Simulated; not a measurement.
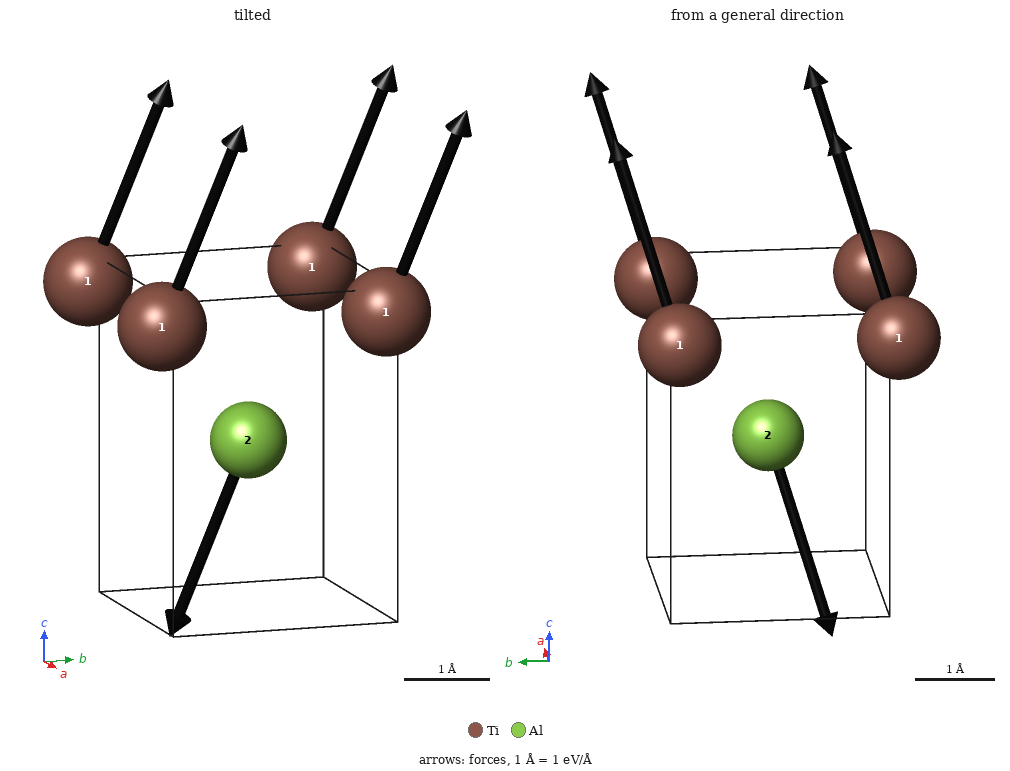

Crystal structure, spheres-only style, seen slightly off an axis and from a general direction. The parallelepiped is the simulation cell. The arrows are the computed forces on the atoms.

System: TiAl. Method: DFT PBEsol, scalar-relativistic, plane waves, PAW; a basis cut at 420 eV, k-points on a 22×22×16 grid, Gaussian smearing of 0.15 eV, no spin polarisation.

Q: Would an optimiser stop at this geometry?

A: No. The atoms still feel forces of up to about 2.3 eV/Å, far above a usual threshold of 0.01 to 0.03 eV/Å.

Q: Which atom carries the strongest force?

A: Ti1 and Al2, about 2.3 eV/Å.

Starting structure: a structure as deposited in the Crystallography Open Database. The cell was then strained or its atoms displaced on purpose. It went into a calculation with the program.

Timing: the PBEsol single point behind this (2 atoms in its input) needed 52 s of wall time on 2 threads of Intel Xeon Platinum 8259CL (Skylake/Cascade Lake), with a peak memory of 1.2 GiB. The host was shared with other jobs. The program was a development build.
